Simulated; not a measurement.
**Density-of-states calculation of ThCu2P2 (part 1 of 2)**

The run: density-of-states calculation of ThCu2P2 (5 atoms in the cell). Method and program: DFT PBEsol+U by linear response, scalar-relativistic, plane waves, PAW, no spin polarisation.

The structure derives from an entry of the Crystallography Open Database. It belongs to a series of runs on one base structure; here: U by linear-response. Figures and captions count atoms from 1; the log counts them from 0 in places.

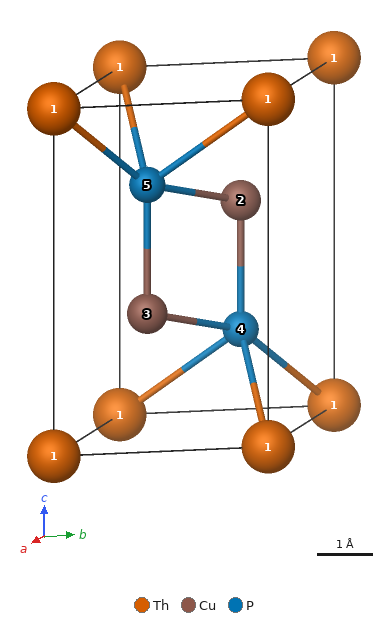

*The structure as given in the input (ball-and-stick view of the cell of the calculation, seen slightly off an axis; atoms are numbered from 1 in the order of the input).*

Near neighbours in the crystal (not all of them lie inside the picture): Th has 6 P at 2.90 Å; Cu has 4 P at 2.40 to 2.41 Å; P has 4 Cu at 2.40 to 2.41 Å and 3 Th at 2.90 Å.

The input:
```yaml
crystal:
  lattice:
    - [4.0212034624, 0.0, 0.0]
    - [-2.0106017312, 3.4824643523, 0.0]
    - [0.0, 0.0, 6.490885613]
  atoms:
    - { symbol: Th, position: [0.0, 0.0, 0.0] }
    - { symbol: Cu, position: [0.3333333333, 0.6666666667, 0.6386116122] }
    - { symbol: Cu, position: [0.6666666667, 0.3333333333, 0.3613883878] }
    - { symbol: P, position: [0.3333333333, 0.6666666667, 0.2678839404] }
    - { symbol: P, position: [0.6666666667, 0.3333333333, 0.7321160596] }
basis:
  ecutwfc: 420
  ecutrho_ratio: 4
kpoints:
  mp_grid: { grid: [8, 8, 4] }
hamiltonian:
  xc: pbesol
  hubbard:
    sites: [{ species: Th, l: f, u_eff: linear-response }]
    lr: { qmesh: [2, 2, 2] }
scf:
  occupations: { method: gaussian, width: 0.05 }
output:
  forces: true
  stress: true
  eigenvalues: true
  populations: true
  hubbard: { sites: [{ species: Th, l: f }] }
  dos: { projected: true, de: 0.02 }
  write_density: true
  write_potential: true
  elf: true
  volumetric_format: npy
```

Run on 8 threads of Arm Neoverse V1, 24 GiB of memory available, shared host.

Launched with:
```bash
dft run input.yaml --threads 8 --pin off --max-ram 12288MiB --backend cpu --events-out ev --progress --plain --runs-dir out
```

The program's output:
```
Warning: output.stress: scf.convergence.dr2_threshold = 1e-7 eV (the SCF's general default) is looser than the 5e-10 eV advised for a printed stress (1e-10 eV for each atom of the cell: 5). What an SCF threshold leaves in a stress goes as its square root, and in the free energy as the threshold itself, and one threshold admits the most on a small cell: of the crystals measured, under no hybrid functional and no lock of the moments, on runs that ended without the residual-converged pass, on stresses that held no estimate of that error, the worst erred by over 100 MPa in a component at 1e-7 eV an atom and by under 5 at 1e-10. Set scf.convergence.dr2_threshold to 5e-10 eV or tighter. The threshold is an SCF's pass mark: one that does not reach it within its budget of iterations ends unconverged, or closes short of it on a stop that the run arms, and scf.convergence.dr2_threshold's page says what that costs each kind of run
Th: projections on atomic orbitals take those of the free atom [Xe 4f14 5d10] 5f0 6s2 6p6 6d2 7s2, of charge +0.00 (hamiltonian.pseudopotentials.projection_atoms); the dataset's partial waves leave at most 9.8e-5 of an orbital's norm unspanned inside its sphere
Cu: projections on atomic orbitals take those of the free atom [Ne] 3s2 3p6 3d10 4s1, of charge +0.00 (hamiltonian.pseudopotentials.projection_atoms); the dataset's partial waves leave at most 2.0e-6 of an orbital's norm unspanned inside its sphere
P: projections on atomic orbitals take those of the free atom [Ne] 3s2 3p3, of charge +0.00 (hamiltonian.pseudopotentials.projection_atoms); the dataset's partial waves leave at most 1.0e-7 of an orbital's norm unspanned inside its sphere
Engine: dft, aarch64-unknown-linux-gnu
Pseudopotentials: kind: paw
Pseudopotential: Th, paw, valence charge 12, recommended cutoff 420 eV (normal), Th.paw
Pseudopotential: Cu, paw, valence charge 19, recommended cutoff 420 eV (normal), Cu.paw
Pseudopotential: P, paw, valence charge 5, recommended cutoff 420 eV (normal), P.paw
Functional definition: PBEsol
  exchange = pbesol_x
  correlation = pbesol_c
davidson cushion auto → on  (block headroom 6 < Hubbard manifold empty extent 7; pin scf.eigensolver.cushion to override)
LR-U cycle 1: input U_eff = [0.000] eV
Crystal: 5 atoms, lattice volume = 90.896 Å³
Basis set: ecut = 420 eV, 1785 PW (Γ), exchange–correlation on 54×54×90 points (8 copies of the dense FFT grid, shifted against one another)
Bands: 36, of which v1, the nominal top of the filled ones, is band 30 counted from 1 (29 counted from 0)
Symmetry: 12 space group operations
Space group: P-3m1 (ITA 164), of the structure as read, at distance tolerance 4.5e-5 Å
k-points: 35 of 256
Non-local potential: Th, projectors of the file, l = 0: 3, l = 1: 2, l = 2: 2, l = 3: 3
Non-local potential: Cu, projectors of the file, l = 0: 3, l = 1: 2, l = 2: 3, l = 3: 1
Non-local potential: P, projectors of the file, l = 0: 2, l = 1: 2, l = 2: 2
PAW form: soft (Blöchl's): semilocal exchange-correlation on the pseudo side does not see the compensation charge
PAW frozen core: Th, regenerated for the run's functional, and the local potential with it (the file was generated under x = pbe(κ = 0.804, μ = 0.2195149727645171), c = pbe(β = 0.06672455060314922))
PAW frozen core: Cu, regenerated for the run's functional, and the local potential with it (the file was generated under x = pbe(κ = 0.804, μ = 0.2195149727645171), c = pbe(β = 0.06672455060314922))
PAW frozen core: P, regenerated for the run's functional, and the local potential with it (the file was generated under x = pbe(κ = 0.804, μ = 0.2195149727645171), c = pbe(β = 0.06672455060314922))
PAW one-centre angular grid: Th, 590 points (default); XC on 64 Gauss nodes
PAW one-centre angular grid: Cu, 590 points (default); XC on 64 Gauss nodes
PAW one-centre angular grid: P, 110 points (default); XC on 64 Gauss nodes
Initial density: superposition of atomic densities (chi_scale 0.1, normalization cell, long waves of neutral atoms under a Hubbard term (reshape's long-wave potential 0.03 eV rms, cloud 3.38 Å wide))
Initial wavefunctions: pseudopotential atomic-orbital guess
Functional: x = pbesol(κ = 0.804, μ = 0.12345679012345678), c = pbesol(β = 0.046)
SCF iter   1: F=—  HF=-27739.496445 eV  |F-HF|=—  |Δ(HF+E_count)|=         —  Δρ=1.01e0  dr2=1.31e3  ethr=1.00e-1  ⟨swp⟩=3.5  Hψ=3868  notcnv=0
preconditioner: auto → Kerker (q_TF=auto, 2.546 Å⁻¹)  [metal: Δε(μ)=0.001 eV  Ē_g=6.378 eV  σ=0.050 eV  W_gap=0.01  n_scr=22 (ndim 8)  ℏωp=25.2 eV  f_vac=0.000  D(μ)=21.38/eV (n_scr^D=402)]
SCF iter   2: F=—  HF=-27873.248407 eV  |F-HF|=—  |Δ(HF+E_count)|=    1.34e2  Δρ=7.17e-1  dr2=2.85e2  ethr=1.00e-1  ⟨swp⟩=5.1  Hψ=4752  notcnv=0  defer=3
preconditioner: auto → Resta (q_TF=auto, 2.546 Å⁻¹)  ε∞=4.4  [insulator: Δε(μ)=0.468 eV  Ē_g=9.880 eV  σ=0.050 eV  W_gap=0.54  n_scr=22 (ndim 8)  ℏωp=18.3 eV  f_vac=0.000  D(μ)=0.65/eV (n_scr^D=2)  ε∞_Penn≈4.4]
SCF iter   3: F=—  HF=-27746.927564 eV  |F-HF|=—  |Δ(HF+E_count)|=    1.26e2  Δρ=3.76e-1  dr2=1.15e2  ethr=1.00e-1  ⟨swp⟩=4.0  Hψ=3938  notcnv=0
SCF iter   4: F=—  HF=-27727.721425 eV  |F-HF|=—  |Δ(HF+E_count)|=    1.92e1  Δρ=1.94e-1  dr2=4.62e1  ethr=1.00e-1  ⟨swp⟩=3.0  Hψ=3150  notcnv=0
SCF iter   5: F=—  HF=-27722.947165 eV  |F-HF|=—  |Δ(HF+E_count)|=    4.77e0  Δρ=1.56e-1  dr2=2.46e1  ethr=7.70e-2  ⟨swp⟩=3.5  Hψ=2964  notcnv=0  defer=1
SCF iter   6: F=—  HF=-27718.706268 eV  |F-HF|=—  |Δ(HF+E_count)|=    4.24e0  Δρ=6.25e-2  dr2=5.97e0  ethr=4.09e-2  ⟨swp⟩=4.1  Hψ=2982  notcnv=0  defer=15
SCF iter   7: F=—  HF=-27717.776241 eV  |F-HF|=—  |Δ(HF+E_count)|=   9.30e-1  Δρ=1.49e-2  dr2=6.13e-1  ethr=9.96e-3  ⟨swp⟩=4.9  Hψ=3263  notcnv=0  defer=55
SCF iter   8: F=—  HF=-27718.077214 eV  |F-HF|=—  |Δ(HF+E_count)|=   3.01e-1  Δρ=4.09e-2  dr2=2.36e0  ethr=1.02e-3  ⟨swp⟩=5.1  Hψ=3427  notcnv=0  defer=14  recentre
SCF iter   9: F=—  HF=-27717.708391 eV  |F-HF|=—  |Δ(HF+E_count)|=   3.69e-1  Δρ=1.81e-2  dr2=2.45e-1  ethr=1.02e-3  ⟨swp⟩=5.3  Hψ=3531  notcnv=0  defer=1
iter 10 solved again at ethr=1.96e-6 eV; its pass at ethr=4.08e-4 eV (dr2=1.18e-3 eV) is discarded
SCF iter  10: F=—  HF=-27717.683581 eV  |F-HF|=—  |Δ(HF+E_count)|=   2.48e-2  Δρ=1.53e-3  dr2=2.81e-3  ethr=1.96e-6  ⟨swp⟩=5.1  Hψ=7873  notcnv=0  defer=1
eigensolver tolerance schedule calibrated: the retry pair's looser diagonalisation under-reported the residual by θ = 0.58 (0.25/decade); ethr = c·dr2/N_el runs at the constant in force after the calibration composes with the one it found (an armed cap, an earlier calibration), c = 1.6e-2
SCF iter  11: F=—  HF=-27717.682999 eV  |F-HF|=—  |Δ(HF+E_count)|=   5.82e-4  Δρ=7.84e-4  dr2=7.86e-4  ethr=7.46e-7  ⟨swp⟩=4.0  Hψ=4545  notcnv=0
SCF iter  12: F=—  HF=-27717.682887 eV  |F-HF|=—  |Δ(HF+E_count)|=   1.12e-4  Δρ=1.08e-4  dr2=8.56e-6  ethr=2.08e-7  ⟨swp⟩=3.8  Hψ=3326  notcnv=0
SCF iter  13: F=—  HF=-27717.682886 eV  |F-HF|=—  |Δ(HF+E_count)|=   5.56e-7  Δρ=1.89e-5  dr2=6.10e-7  ethr=2.27e-9  ⟨swp⟩=4.0  Hψ=3937  notcnv=0
SCF iter  14: F=—  HF=-27717.682886 eV  |F-HF|=—  |Δ(HF+E_count)|=   9.29e-8  Δρ=5.88e-6  dr2=4.21e-8  ethr=1.62e-10  ⟨swp⟩=4.0  Hψ=3707  notcnv=0
SCF iter  15: F=—  HF=-27717.682886 eV  |F-HF|=—  |Δ(HF+E_count)|=   2.74e-9  Δρ=1.89e-6  dr2=4.15e-9  ethr=1.12e-11  ⟨swp⟩=4.0  Hψ=3908  notcnv=0
SCF iter  16: F=—  HF=-27717.682886 eV  |F-HF|=—  |Δ(HF+E_count)|=  1.53e-10  Δρ=2.33e-7  dr2=1.02e-10  ethr=2.46e-12 (applied; sched 1.10e-12)  ⟨swp⟩=3.6  Hψ=3680  notcnv=0
SCF iter  17: F=—  HF=-27717.682886 eV  |F-HF|=—  |Δ(HF+E_count)|=  4.37e-11  Δρ=2.09e-7  dr2=2.82e-11  ethr=1.66e-12 (applied; sched 1.00e-12)  ⟨swp⟩=2.0  Hψ=2591  notcnv=0
SCF iter  18: F=-27717.682886 eV  HF=-27717.682886 eV  |F-HF|=1.82e-11  |Δ(HF+E_count)|=  3.64e-12  Δρ=2.95e-8  dr2=4.41e-13  ethr=1.66e-12 (applied; sched 1.00e-12)  ⟨swp⟩=2.0  Hψ=2591  notcnv=0
SCF 1 converged in 18 iterations: F = -27717.682886 eV  dr2 = 4.41e-13
  greatest PAW one-centre occupation: 1.000 electrons in one spin orbital (limit 2), on the Cu atom at site 2 (counted from 0), in its partial waves of l = 0
LR-U reference ψ shed before the perturbed-orbit SCFs — 0.03 GiB of wavefunction and exchange-operator storage released
NSCF: frozen V_eff on 35 k-points
NSCF: frozen V_eff on 156 k-points
DFPT response loops at q = (0, -0.5, 0) (fractional): preconditioner auto → Kerker (q_TF=auto, 2.546 Å⁻¹) (partly filled bands, converged f_vac=0.011); β = 1.00, the filter's whole step (`scf.mixing.beta` (0.50) is not read by the response loops under this deck's `scf.mixing.preconditioner`; to damp them name `kerker` or `kerker_dos`, under which they read `scf.mixing.beta`, and type it under 1.00, their step now; both keys bind the ground state too); Broyden in place of MSR1
NSCF: frozen V_eff on 156 k-points
DFPT response loops at q = (0, -0.5, -0.5) (fractional): mixed as the last ones told, above
NSCF: frozen V_eff on 35 k-points
DFPT response loops at q = (0, 0, 0) (fractional): mixed as the last ones told, above
NSCF: frozen V_eff on 70 k-points
DFPT response loops at q = (0, 0, -0.5) (fractional): mixed as the last ones told, above
LR-U cycle 1: largest |computed − input| of the U and V asked for = 2.3137 eV
LR-U result after 1 cycle(s), on the 2×2×2 q mesh at shift [0, 0, 0]:
  orbit [0]: n₀ = 0.6571, χ₀ = -0.2967 eV⁻¹, χ = -0.1758 eV⁻¹, U = 2.314 eV (written back: yes)
  q = [0.0000, 0.0000, 0.0000], weight 0.1250: sites [0] shifted on 35 pairs of k-points with 36 bands, 8 passes, the loops' stops and last bands leave some 7.8e-5 eV⁻¹ in χ
  q = [0.0000, 0.0000, -0.5000], weight 0.1250: sites [0] shifted on 35 pairs of k-points with 36 bands, 8 passes, the loops' stops and last bands leave some 8.2e-5 eV⁻¹ in χ
  q = [0.0000, -0.5000, 0.0000], weight 0.3750: sites [0] shifted on 78 pairs of k-points with 36 bands, 6 passes, the loops' stops and last bands leave some 8.7e-5 eV⁻¹ in χ
  q = [0.0000, -0.5000, -0.5000], weight 0.3750: sites [0] shifted on 78 pairs of k-points with 36 bands, 6 passes, the loops' stops and last bands leave some 9.0e-5 eV⁻¹ in χ
```

The run behind this (5 atoms in its input) took 33 s on 8 threads of Arm Neoverse V1. The machine was shared, and the program was a development build.
